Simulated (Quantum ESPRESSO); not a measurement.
Geometry relaxation, with input and output: Bi (part 3 of 4)

Bi (R-3m, 2 atoms in the cell); Kohn-Sham DFT of a periodic cell, PBE with D3(BJ), spin-orbit coupling, PSlibrary FR PAW PBE, no spin polarisation (Quantum ESPRESSO 7.5); cutoff 680.28 eV, 4×4×4 k-mesh, fermi-dirac of 0.025 eV. The structure derives from an entry of the Crystallography Open Database.

Geometry of the input (Å; fractional positions):
```
2.2675  1.3091  3.9380
-2.2675  1.3091  3.9380
0.0000  -2.6183  3.9380
Bi 0.7660  0.7660  0.7660
Bi 0.2340  0.2340  0.2340
```

**What the program printed, continued**
```
   -14.4430 -14.4430 -14.4300 -14.4300 -14.3683 -14.3683 -14.3629 -14.3629
   -11.5366 -11.5366 -11.5154 -11.5154 -11.5131 -11.5131 -11.2933 -11.2933
   -11.2920 -11.2920 -11.2827 -11.2827  -3.1766  -3.1766   2.5522   2.5522
     6.9077   6.9077   9.1350   9.1350   9.3404   9.3404  10.8007  10.8007
    13.1911  13.1911  13.5660  13.5660  15.4943  15.4943  15.6578  15.6578
    15.8063  15.8063  15.9977  15.9977

          k = 0.0000-0.3010 0.1001 (  2824 PWs)   bands (ev):

   -14.4323 -14.4323 -14.4207 -14.4207 -14.3715 -14.3715 -14.3662 -14.3662
   -11.5180 -11.5180 -11.5076 -11.5076 -11.4627 -11.4627 -11.3490 -11.3490
   -11.3157 -11.3157 -11.2950 -11.2950  -2.5944  -2.5944   1.3180   1.3180
     7.2134   7.2134   8.7902   8.7902   9.3407   9.3407  10.2443  10.2443
    11.7537  11.7537  12.2200  12.2200  15.1367  15.1367  16.0093  16.0093
    16.6141  16.6141  19.0567  19.0567

          k =-0.0000 0.6020-0.2001 (  2812 PWs)   bands (ev):

   -14.4217 -14.4217 -14.4064 -14.4064 -14.3798 -14.3798 -14.3692 -14.3692
   -11.4912 -11.4912 -11.4641 -11.4641 -11.4109 -11.4109 -11.4095 -11.4095
   -11.3523 -11.3523 -11.3343 -11.3343  -1.2351  -1.2351  -0.5862  -0.5862
     7.8799   7.8799   7.9287   7.9287   9.7177   9.7177   9.8002   9.8002
    10.6428  10.6428  11.0498  11.0498  17.3630  17.3630  18.2553  18.2553
    19.0384  19.0384  19.2173  19.2173

          k =-0.2607-0.1505 0.2001 (  2828 PWs)   bands (ev):

   -14.4410 -14.4410 -14.4125 -14.4125 -14.3783 -14.3783 -14.3590 -14.3590
   -11.5335 -11.5335 -11.4915 -11.4915 -11.4602 -11.4602 -11.3639 -11.3639
   -11.3210 -11.3210 -11.2770 -11.2770  -2.4614  -2.4614   1.3861   1.3861
     6.5008   6.5008   7.6713   7.6713   8.3709   8.3709  11.9896  11.9896
    12.3028  12.3028  13.5400  13.5400  14.8986  14.8986  17.2379  17.2379
    17.5885  17.5885  17.8199  17.8199

          k =-0.2607 0.7526-0.1001 (  2820 PWs)   bands (ev):

   -14.4350 -14.4350 -14.4079 -14.4079 -14.3807 -14.3807 -14.3570 -14.3570
   -11.5167 -11.5167 -11.4683 -11.4683 -11.4341 -11.4341 -11.3837 -11.3837
   -11.3550 -11.3550 -11.2992 -11.2992  -1.3601  -1.3601   0.0374   0.0374
     5.9539   5.9539   6.7868   6.7868   8.0331   8.0331  11.7871  11.7871
    13.1660  13.1660  13.9101  13.9101  14.7840  14.7840  18.1659  18.1659
    19.2422  19.2422  19.7120  19.7120

          k =-0.2607 0.4515 0.0000 (  2828 PWs)   bands (ev):

   -14.4336 -14.4336 -14.3989 -14.3989 -14.3895 -14.3895 -14.3587 -14.3587
   -11.5134 -11.5134 -11.4683 -11.4683 -11.4258 -11.4258 -11.3978 -11.3978
   -11.3460 -11.3460 -11.3067 -11.3067  -1.6658  -1.6658   0.2078   0.2078
     6.1454   6.1454   7.8723   7.8723   8.8824   8.8824  10.5007  10.5007
    11.4574  11.4574  14.2007  14.2007  15.4048  15.4048  16.8987  16.8987
    18.2580  18.2580  18.9276  18.9276

          k = 0.5214 0.3010-0.4003 (  2828 PWs)   bands (ev):

   -14.4433 -14.4433 -14.4158 -14.4158 -14.3718 -14.3718 -14.3533 -14.3533
   -11.5355 -11.5355 -11.4725 -11.4725 -11.4398 -11.4398 -11.3844 -11.3844
   -11.3491 -11.3491 -11.2702 -11.2702  -1.3158  -1.3158   0.5171   0.5171
     4.9743   4.9743   6.0332   6.0332   7.4262   7.4262  12.0971  12.0971
    13.8999  13.8999  16.0187  16.0187  16.4464  16.4464  19.3475  19.3475
    19.7000  19.7000  19.9494  19.9494

          k = 0.0000 0.0000 0.3002 (  2834 PWs)   bands (ev):

   -14.4355 -14.4355 -14.4188 -14.4188 -14.3718 -14.3718 -14.3678 -14.3678
   -11.5222 -11.5222 -11.4953 -11.4953 -11.4912 -11.4912 -11.3187 -11.3187
   -11.3126 -11.3126 -11.3052 -11.3052  -2.7175  -2.7175   1.3761   1.3761
     7.3343   7.3343   9.0569   9.0569   9.5074   9.5074  10.2664  10.2664
    11.9371  11.9371  12.2556  12.2556  15.0975  15.0975  16.5570  16.5570
    16.5833  16.5833  18.6128  18.6128

          k =-0.0000 0.9031 0.0000 (  2828 PWs)   bands (ev):

   -14.4295 -14.4295 -14.4149 -14.4149 -14.3724 -14.3724 -14.3670 -14.3670
   -11.5068 -11.5068 -11.4937 -11.4937 -11.4408 -11.4408 -11.3694 -11.3694
   -11.3286 -11.3286 -11.3157 -11.3157  -1.9152  -1.9152   0.4324   0.4324
     6.0965   6.0965   8.0036   8.0036   9.2499   9.2499  10.5462  10.5462
    11.6631  11.6631  14.2794  14.2794  15.8292  15.8292  16.8838  16.8838
    17.5598  17.5598  18.6262  18.6262

          k =-0.0000 0.6020 0.1001 (  2832 PWs)   bands (ev):

   -14.4338 -14.4338 -14.4116 -14.4116 -14.3757 -14.3757 -14.3598 -14.3598
   -11.5173 -11.5173 -11.4672 -11.4672 -11.4316 -11.4316 -11.3901 -11.3901
   -11.3529 -11.3529 -11.2981 -11.2981  -1.3373  -1.3373  -0.0070  -0.0070
     6.0421   6.0421   6.7486   6.7486   8.1128   8.1128  11.6968  11.6968
    13.1182  13.1182  13.7230  13.7230  14.5291  14.5291  18.5776  18.5776
    19.4638  19.4638  19.8902  19.8902

          k = 0.7821 0.4515-0.3002 (  2841 PWs)   bands (ev):

   -14.4344 -14.4344 -14.4134 -14.4134 -14.3741 -14.3741 -14.3619 -14.3619
   -11.5202 -11.5202 -11.4768 -11.4768 -11.4475 -11.4475 -11.3682 -11.3682
   -11.3439 -11.3439 -11.2980 -11.2980  -1.6759  -1.6759   0.3197   0.3197
     5.9085   5.9085   6.9995   6.9995   8.2591   8.2591  11.8282  11.8282
    13.2834  13.2834  14.1731  14.1731  14.7581  14.7581  18.2011  18.2011
    19.0688  19.0688  19.9590  19.9590

          k = 0.7821 0.1505-0.2001 (  2826 PWs)   bands (ev):

   -14.4354 -14.4354 -14.4148 -14.4148 -14.3745 -14.3745 -14.3559 -14.3559
   -11.5155 -11.5155 -11.4822 -11.4822 -11.4300 -11.4300 -11.3803 -11.3803
   -11.3452 -11.3452 -11.3032 -11.3032  -0.9355  -0.9355  -0.1999  -0.1999
     5.4600   5.4600   5.6624   5.6624   9.3241   9.3241  10.5206  10.5206
    14.5469  14.5469  15.1298  15.1298  15.6757  15.6757  16.3799  16.3799
    20.1174  20.1174  20.2957  20.2957

          k =-0.0000 0.0000-0.6004 (  2890 PWs)   bands (ev):

   -14.4269 -14.4269 -14.4043 -14.4043 -14.3766 -14.3766 -14.3766 -14.3766
   -11.5036 -11.5036 -11.4709 -11.4709 -11.4595 -11.4595 -11.3557 -11.3557
   -11.3375 -11.3375 -11.3314 -11.3314  -1.9336  -1.9336   0.0252   0.0252
     7.9725   7.9725   8.4387   8.4387   9.8953   9.8953  10.1559  10.1559
    10.8686  10.8686  11.0922  11.0922  16.8674  16.8674  18.7838  18.7838
    19.0305  19.0322  19.1487  19.3998

     the Fermi energy is     9.7884 ev

!    total energy              =   -1828.89101465 Ry
     total all-electron energy =    -86326.527146 Ry
     estimated scf accuracy    <          2.4E-12 Ry
     smearing contrib. (-TS)   =      -0.00015604 Ry
     internal energy E=F+TS    =   -1828.89085861 Ry

     The total energy is F=E-TS. E is the sum of the following terms:
     one-electron contribution =    -102.20230550 Ry
     hartree contribution      =      73.06672261 Ry
     xc contribution           =     -64.51304883 Ry
     ewald contribution        =    -205.27471571 Ry
     DFT-D3 Dispersion         =      -0.06373383 Ry
     one-center paw contrib.   =   -1529.90377736 Ry

     convergence has been achieved in   8 iterations

     Forces acting on atoms (cartesian axes, Ry/au):

     atom    1 type  1   force =    -0.00000000   -0.00000000    0.00060041
     atom    2 type  1   force =     0.00000000    0.00000000   -0.00060041

     Total force =     0.000849     Total SCF correction =     0.000012
     Energy error            =      5.7E-06 Ry
     Gradient error          =      6.0E-04 Ry/Bohr

     number of scf cycles    =   4
     number of bfgs steps    =   3

     energy             old  =   -1828.8910089445 Ry
     energy             new  =   -1828.8910146453 Ry

     CASE: energy            _new < energy            _old

     new trust radius        =       0.0032376952 bohr
     new conv_thr            =            4.0E-12 Ry

ATOMIC_POSITIONS (crystal)
Bi               0.7664696856        0.7664696856        0.7664696856
Bi               0.2335303144        0.2335303144        0.2335303144

     NEW-OLD atomic charge density approx. for the potential

     Self-consistent Calculation

     iteration #  1     ecut=    50.00 Ry     beta= 0.50
     Davidson diagonalization with overlap
     ethr =  1.00E-06,  avg # of iterations =  5.0

     Threshold (ethr) on eigenvalues was too large:
     Diagonalizing with lowered threshold

     Davidson diagonalization with overlap
     ethr =  1.17E-08,  avg # of iterations =  2.1

     total energy              =   -1828.89101477 Ry
     estimated scf accuracy    <       0.00000337 Ry

     iteration #  2     ecut=    50.00 Ry     beta= 0.50
     Davidson diagonalization with overlap
     ethr =  1.12E-08,  avg # of iterations =  2.0

     total energy              =   -1828.89101545 Ry
     estimated scf accuracy    <       0.00000004 Ry

     iteration #  3     ecut=    50.00 Ry     beta= 0.50
     Davidson diagonalization with overlap
     ethr =  1.18E-10,  avg # of iterations =  3.0

     total energy              =   -1828.89101614 Ry
     estimated scf accuracy    <       0.00000026 Ry

     iteration #  4     ecut=    50.00 Ry     beta= 0.50
     Davidson diagonalization with overlap
     ethr =  1.18E-10,  avg # of iterations =  3.0

     total energy              =   -1828.89101642 Ry
     estimated scf accuracy    <       0.00000011 Ry

     iteration #  5     ecut=    50.00 Ry     beta= 0.50
     Davidson diagonalization with overlap
     ethr =  1.18E-10,  avg # of iterations =  3.0

     total energy              =   -1828.89101654 Ry
     estimated scf accuracy    <       0.00000002 Ry

     iteration #  6     ecut=    50.00 Ry     beta= 0.50
     Davidson diagonalization with overlap
     ethr =  6.80E-11,  avg # of iterations =  2.1

     total energy              =   -1828.89101655 Ry
     estimated scf accuracy    <          2.0E-09 Ry

     iteration #  7     ecut=    50.00 Ry     beta= 0.50
     Davidson diagonalization with overlap
     ethr =  6.83E-12,  avg # of iterations =  3.0

     total energy              =   -1828.89101656 Ry
     estimated scf accuracy    <          7.8E-11 Ry

     iteration #  8     ecut=    50.00 Ry     beta= 0.50
     Davidson diagonalization with overlap
     ethr =  2.62E-13,  avg # of iterations =  2.5

     End of self-consistent calculation

          k = 0.0000 0.0000 0.0000 (  2819 PWs)   bands (ev):

   -14.4434 -14.4434 -14.4299 -14.4299 -14.3683 -14.3683 -14.3629 -14.3629
   -11.5372 -11.5372 -11.5157 -11.5157 -11.5131 -11.5131 -11.2931 -11.2931
   -11.2920 -11.2920 -11.2824 -11.2824  -3.1792  -3.1792   2.5545   2.5545
     6.9080   6.9080   9.1371   9.1371   9.3383   9.3383  10.7975  10.7975
    13.1836  13.1836  13.5640  13.5640  15.5010  15.5010  15.6615  15.6615
    15.8116  15.8116  15.9960  15.9960

          k = 0.0000-0.3010 0.1001 (  2824 PWs)   bands (ev):

   -14.4327 -14.4327 -14.4208 -14.4208 -14.3715 -14.3715 -14.3661 -14.3661
   -11.5185 -11.5185 -11.5082 -11.5082 -11.4626 -11.4626 -11.3491 -11.3491
   -11.3153 -11.3153 -11.2946 -11.2946  -2.5968  -2.5968   1.3191   1.3191
     7.2125   7.2125   8.7844   8.7844   9.3409   9.3409  10.2488  10.2488
    11.7560  11.7560  12.2233  12.2233  15.1360  15.1360  16.0089  16.0089
    16.6124  16.6124  19.0568  19.0568

          k =-0.0000 0.6020-0.2001 (  2812 PWs)   bands (ev):

   -14.4220 -14.4220 -14.4066 -14.4066 -14.3797 -14.3797 -14.3691 -14.3691
   -11.4920 -11.4920 -11.4648 -11.4648 -11.4108 -11.4108 -11.4097 -11.4097
   -11.3518 -11.3518 -11.3336 -11.3336  -1.2391  -1.2391  -0.5843  -0.5843
     7.8746   7.8746   7.9256   7.9256   9.7169   9.7169   9.7993   9.7993
    10.6512  10.6512  11.0591  11.0591  17.3606  17.3606  18.2590  18.2590
    19.0349  19.0349  19.2158  19.2158

          k =-0.2607-0.1505 0.2001 (  2828 PWs)   bands (ev):

   -14.4412 -14.4412 -14.4127 -14.4127 -14.3782 -14.3782 -14.3590 -14.3590
   -11.5339 -11.5339 -11.4920 -11.4920 -11.4602 -11.4602 -11.3638 -11.3638
   -11.3207 -11.3207 -11.2768 -11.2768  -2.4641  -2.4641   1.3875   1.3875
     6.4998   6.4998   7.6690   7.6690   8.3742   8.3742  11.9909  11.9909
    12.2977  12.2977  13.5420  13.5420  14.9034  14.9034  17.2363  17.2363
    17.5889  17.5889  17.8177  17.8177

          k =-0.2607 0.7526-0.1001 (  2820 PWs)   bands (ev):

   -14.4352 -14.4352 -14.4080 -14.4080 -14.3807 -14.3807 -14.3569 -14.3569
   -11.5172 -11.5172 -11.4689 -11.4689 -11.4341 -11.4341 -11.3838 -11.3838
   -11.3545 -11.3545 -11.2989 -11.2989  -1.3627  -1.3627   0.0374   0.0374
     5.9515   5.9515   6.7886   6.7886   8.0341   8.0341  11.7894  11.7894
    13.1653  13.1653  13.9118  13.9118  14.7856  14.7856  18.1669  18.1669
    19.2406  19.2406  19.7147  19.7147

          k =-0.2607 0.4515 0.0000 (  2828 PWs)   bands (ev):

   -14.4339 -14.4339 -14.3991 -14.3991 -14.3895 -14.3895 -14.3586 -14.3586
   -11.5139 -11.5139 -11.4688 -11.4688 -11.4259 -11.4259 -11.3978 -11.3978
   -11.3457 -11.3457 -11.3062 -11.3062  -1.6676  -1.6676   0.2072   0.2072
     6.1437   6.1437   7.8723   7.8723   8.8794   8.8794  10.5082  10.5082
    11.4619  11.4619  14.1971  14.1971  15.4036  15.4036  16.9038  16.9038
    18.2568  18.2568  18.9279  18.9279

          k = 0.5214 0.3010-0.4003 (  2828 PWs)   bands (ev):

   -14.4435 -14.4435 -14.4159 -14.4159 -14.3718 -14.3718 -14.3532 -14.3532
   -11.5359 -11.5359 -11.4730 -11.4730 -11.4396 -11.4396 -11.3846 -11.3846
   -11.3488 -11.3488 -11.2700 -11.2700  -1.3180  -1.3180   0.5154   0.5154
     4.9767   4.9767   6.0341   6.0341   7.4268   7.4268  12.0898  12.0898
    13.9065  13.9065  16.0239  16.0239  16.4488  16.4488  19.3445  19.3445
    19.6978  19.6978  19.9483  19.9483

          k = 0.0000 0.0000 0.3002 (  2834 PWs)   bands (ev):

   -14.4358 -14.4358 -14.4189 -14.4189 -14.3718 -14.3718 -14.3677 -14.3677
   -11.5230 -11.5230 -11.4957 -11.4957 -11.4913 -11.4913 -11.3186 -11.3186
   -11.3122 -11.3122 -11.3048 -11.3048  -2.7212  -2.7212   1.3807   1.3807
     7.3325   7.3325   9.0518   9.0518   9.5046   9.5046  10.2709  10.2709
    11.9372  11.9372  12.2565  12.2565  15.0967  15.0967  16.5588  16.5588
    16.5846  16.5846  18.6111  18.6111

          k =-0.0000 0.9031 0.0000 (  2828 PWs)   bands (ev):

   -14.4298 -14.4298 -14.4150 -14.4150 -14.3723 -14.3723 -14.3670 -14.3670
   -11.5075 -11.5075 -11.4942 -11.4942 -11.4410 -11.4410 -11.3692 -11.3692
   -11.3283 -11.3283 -11.3153 -11.3153  -1.9198  -1.9198   0.4366   0.4366
     6.0951   6.0951   8.0008   8.0008   9.2475   9.2475  10.5504  10.5504
    11.6659  11.6659  14.2782  14.2782  15.8310  15.8310  16.8833  16.8833
    17.5607  17.5607  18.6259  18.6259

          k =-0.0000 0.6020 0.1001 (  2832 PWs)   bands (ev):

   -14.4340 -14.4340 -14.4118 -14.4118 -14.3757 -14.3757 -14.3597 -14.3597
   -11.5178 -11.5178 -11.4678 -11.4678 -11.4315 -11.4315 -11.3903 -11.3903
   -11.3525 -11.3525 -11.2978 -11.2978  -1.3398  -1.3398  -0.0074  -0.0074
     6.0432   6.0432   6.7479   6.7479   8.1125   8.1125  11.6959  11.6959
    13.1190  13.1190  13.7276  13.7276  14.5343  14.5343  18.5749  18.5749
    19.4600  19.4600  19.8864  19.8864

          k = 0.7821 0.4515-0.3002 (  2841 PWs)   bands (ev):

   -14.4347 -14.4347 -14.4136 -14.4136 -14.3741 -14.3741 -14.3619 -14.3619
   -11.5207 -11.5207 -11.4774 -11.4774 -11.4476 -11.4476 -11.3682 -11.3682
   -11.3434 -11.3434 -11.2977 -11.2977  -1.6817  -1.6817   0.3253   0.3253
     5.9047   5.9047   7.0008   7.0008   8.2603   8.2603  11.8259  11.8259
    13.2814  13.2814  14.1732  14.1732  14.7637  14.7637  18.2026  18.2026
    19.0695  19.0695  19.9614  19.9614

          k = 0.7821 0.1505-0.2001 (  2826 PWs)   bands (ev):

   -14.4356 -14.4356 -14.4149 -14.4149 -14.3745 -14.3745 -14.3558 -14.3558
   -11.5160 -11.5160 -11.4825 -11.4825 -11.4302 -11.4302 -11.3803 -11.3803
   -11.3449 -11.3449 -11.3028 -11.3028  -0.9400  -0.9400  -0.1981  -0.1981
     5.4594   5.4594   5.6638   5.6638   9.3208   9.3208  10.5268  10.5268
    14.5427  14.5427  15.1255  15.1255  15.6815  15.6815  16.3868  16.3868
    20.1142  20.1142  20.2935  20.2935

          k =-0.0000 0.0000-0.6004 (  2890 PWs)   bands (ev):

   -14.4274 -14.4274 -14.4044 -14.4044 -14.3766 -14.3766 -14.3764 -14.3764
   -11.5045 -11.5045 -11.4715 -11.4715 -11.4599 -11.4599 -11.3553 -11.3553
   -11.3368 -11.3368 -11.3308 -11.3308  -1.9420  -1.9420   0.0350   0.0350
     7.9669   7.9669   8.4347   8.4347   9.8893   9.8893  10.1575  10.1575
    10.8751  10.8751  11.0969  11.0969  16.8603  16.8603  18.7922  18.7922
    19.0304  19.0316  19.1488  19.4003

     the Fermi energy is     9.7874 ev

!    total energy              =   -1828.89101656 Ry
     total all-electron energy =    -86326.527148 Ry
     estimated scf accuracy    <          2.5E-12 Ry
     smearing contrib. (-TS)   =      -0.00015684 Ry
     internal energy E=F+TS    =   -1828.89085972 Ry

     The total energy is F=E-TS. E is the sum of the following terms:
     one-electron contribution =    -102.24279225 Ry
     hartree contribution      =      73.08712064 Ry
     xc contribution           =     -64.51363958 Ry
     ewald contribution        =    -205.25388163 Ry
     DFT-D3 Dispersion         =      -0.06373432 Ry
     one-center paw contrib.   =   -1529.90393257 Ry

     convergence has been achieved in   8 iterations

     Forces acting on atoms (cartesian axes, Ry/au):

     atom    1 type  1   force =    -0.00000000   -0.00000000   -0.00000400
     atom    2 type  1   force =     0.00000000    0.00000000    0.00000400

     Total force =     0.000006     Total SCF correction =     0.000012
     SCF correction compared to forces is large: reduce conv_thr to get better values
     Energy error            =      1.9E-06 Ry
     Gradient error          =      4.0E-06 Ry/Bohr

     bfgs converged in   5 scf cycles and   4 bfgs steps
     (criteria: energy <  1.0E-05 Ry, force <  4.0E-04 Ry/Bohr)

     End of BFGS Geometry Optimization

     Final energy             =   -1828.8910165582 Ry

     File ./tmp/pwscf.bfgs deleted, as requested
Begin final coordinates

ATOMIC_POSITIONS (crystal)
Bi               0.7664696856        0.7664696856        0.7664696856
Bi               0.2335303144        0.2335303144        0.2335303144
End final coordinates

=------------------------------------------------------------------------------=
   JOB DONE.
=------------------------------------------------------------------------------=
```

**Trajectory as extended XYZ (Å, eV, eV/Å), 5 frames, from step=0 to step=4**
```
2
Lattice="2.2675 1.3091 3.9380 -2.2675 1.3091 3.9380 0.0000 -2.6183 3.9380" Properties=species:S:1:pos:R:3:forces:R:3 step=0 energy=-24883.32965
Bi    0.0000    0.0000    9.0495    0.0000   0.0000   0.0497
Bi    0.0000    0.0000    2.7645    0.0000   0.0000  -0.0497
2
Lattice="2.2675 1.3091 3.9380 -2.2675 1.3091 3.9380 0.0000 -2.6183 3.9380" Properties=species:S:1:pos:R:3:forces:R:3 step=1 energy=-24883.32974
Bi    0.0000    0.0000    9.0505    0.0000   0.0000   0.0408
Bi    0.0000    0.0000    2.7635    0.0000   0.0000  -0.0408
2
Lattice="2.2675 1.3091 3.9380 -2.2675 1.3091 3.9380 0.0000 -2.6183 3.9380" Properties=species:S:1:pos:R:3:forces:R:3 step=2 energy=-24883.32982
Bi    0.0000    0.0000    9.0517    0.0000   0.0000   0.0306
Bi    0.0000    0.0000    2.7623    0.0000   0.0000  -0.0306
2
Lattice="2.2675 1.3091 3.9380 -2.2675 1.3091 3.9380 0.0000 -2.6183 3.9380" Properties=species:S:1:pos:R:3:forces:R:3 step=3 energy=-24883.32990
Bi    0.0000    0.0000    9.0534    0.0000   0.0000   0.0154
Bi    0.0000    0.0000    2.7606    0.0000   0.0000  -0.0154
2
Lattice="2.2675 1.3091 3.9380 -2.2675 1.3091 3.9380 0.0000 -2.6183 3.9380" Properties=species:S:1:pos:R:3:forces:R:3 step=4 energy=-24883.32993
Bi    0.0000    0.0000    9.0551    0.0000   0.0000  -0.0001
Bi    0.0000    0.0000    2.7589    0.0000   0.0000   0.0001
```

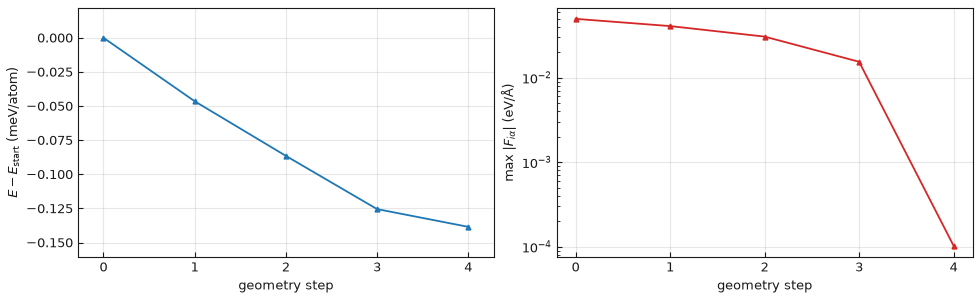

**Figure 1.** Progress of the relaxation, step by step (steps are counted from 0). The largest moves, 0.006 Å, are those of Bi1 and Bi2. The lattice vectors keep their values. Among the contacts that change: Bi1–Bi2 3.064 → 3.058 Å. The space group stays R-3m (No. 166). Over 4 geometry steps the energy falls by 0.1 meV per atom. Largest force component: 0.05 eV/Å at the start, 0.0001 eV/Å at the end. (Atoms are counted from 1 in the order of the input.)

Cost: the PBE+D3(BJ) relaxation with spin-orbit coupling behind this (2 atoms in its input) took 6.3 min of wall time on one thread of AMD EPYC 7B13 (Zen 3). The command was `OMP_NUM_THREADS=1 pw.x -in pw.in > pw.out`. The host was shared with other jobs, which can slow a run.
